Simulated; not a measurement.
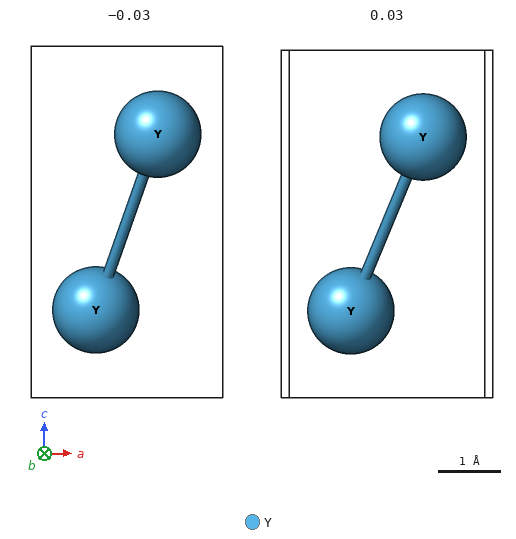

A crystal of Y (set up in P6_3/mmc), under uniaxial strain along a (b, c and atoms relaxed), with energies (extrapolated to zero smearing) counted from the relaxed crystal, which is the row at zero. The picture shows the first and the last member. Style: ball-and-stick. Shown: the cell of the calculation, along the b axis.

Computed with an electronic-structure code: DFT r2SCAN, scalar-relativistic, plane waves, PAW. Set-up: plane-wave cutoff 500 eV; k-point mesh 18 × 18 × 10; occupations gaussian; smearing width 0.1 eV; no spin polarisation; force threshold 0.008 eV/Å.

```tsv
strain	energy (meV/atom)	a (Å)	b (Å)	c (Å)
−0.03	6.50	3.572	3.686	5.728
−0.02	2.89	3.609	3.685	5.717
−0.01	0.75	3.645	3.684	5.707
0.0	0.00	3.682	3.682	5.697
0.01	0.59	3.719	3.684	5.686
0.02	?	?	?	?
0.03	5.51	3.793	3.684	5.667
```

Question: One row is withheld. What does the calculation give there?

Answer: A parabola through three neighbouring rows (0.0, 0.01, 0.03) gives, with Lagrange weights, (−0.3333)(0.00) + (1.0000)(0.59) + (0.3333)(5.51) = 2.43 meV/atom. The calculation gives 2.45 meV/atom (a = 3.756 Å, b = 3.684 Å, c = 5.677 Å). The estimate is 0.02 meV/atom too low. From the first member to the last: Y–Y 3.572 → 3.793 Å, Y–Y 3.544 → 3.567 Å, Y–Y 3.561 → 3.551 Å.

The whole series:

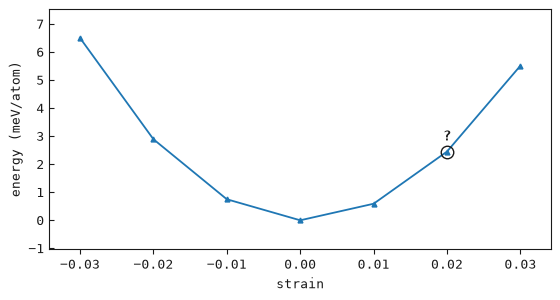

Whether another phase lies lower wasn't checked.

Wall time of the runs with 2 atoms in the input, where recorded: r2SCAN single point, 11 s; r2SCAN cell relaxation (3 runs), 3.1 to 3.3 min each. They ran on one thread of Intel Xeon 6975P-C (Granite Rapids). The times give a sense of scale, and aren't a controlled comparison. The hosts were shared, so the times are rough. The program was a development build.
